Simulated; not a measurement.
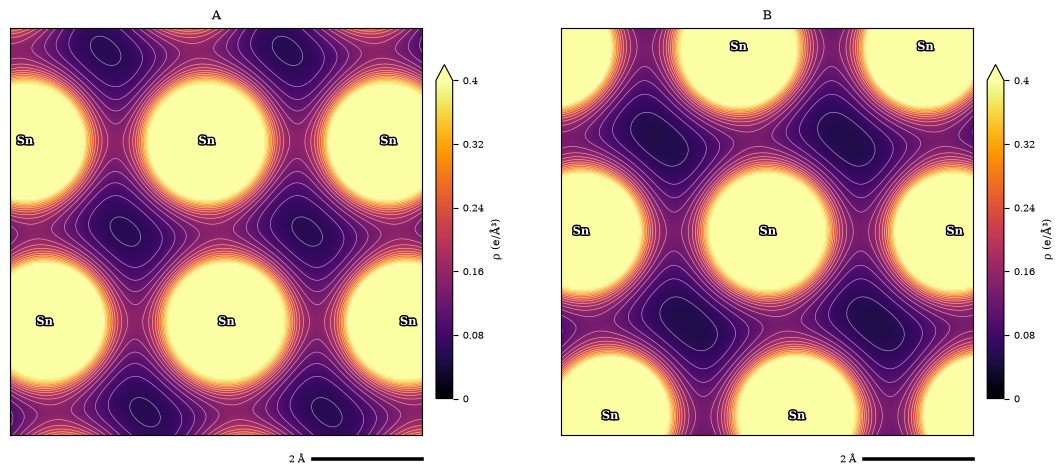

Sn. The valence electron density of two cells that differ in size and shape, on the (001) plane of each (indices in the axes of the calculation cell), at one length scale and on one colour scale: B has 30.0 Å³ an atom and A 27.2.

Space group Immm; a cell that goes back to a database of computed crystals (as listed there, or changed since), not necessarily the ambient phase.

Level of theory: DFT PBEsol, scalar-relativistic, plane waves, PAW.

In a PAW calculation such maps are meaningful between the atoms, not at the nuclei.

The larger cell:

```
Sn
1.0
    -1.81287    1.86432    2.22142
     1.81287   -1.86432    2.22142
     1.81287    1.86432   -2.22142
Sn
1
Cartesian
  0.0000 0.0000 0.0000
```

The smaller cell: a = 3.327 Å, b = 3.327 Å, c = 3.327 Å, α = 117.47°, β = 115.49°, γ = 96.22°.

> What changes from the larger cell to the smaller?

From the larger cell to the smaller, the shortest Sn–Sn contact goes from 3.42 to 3.33 Å, and the density at its midpoint from 0.13 to 0.15 e/Å³; the pressure goes from −5 to −1.5 GPa.

Timing: of two timed runs behind this (PBEsol single point), the shorter took 27 s of wall time and the longer 29 s, on one thread of Arm Neoverse V1. Launch command: `dft run input.yaml --threads 1 --pin off --max-ram 2560MiB --backend cpu --events-out ev --progress --plain --runs-dir out`. The hosts were shared with other jobs. The program was a development build.
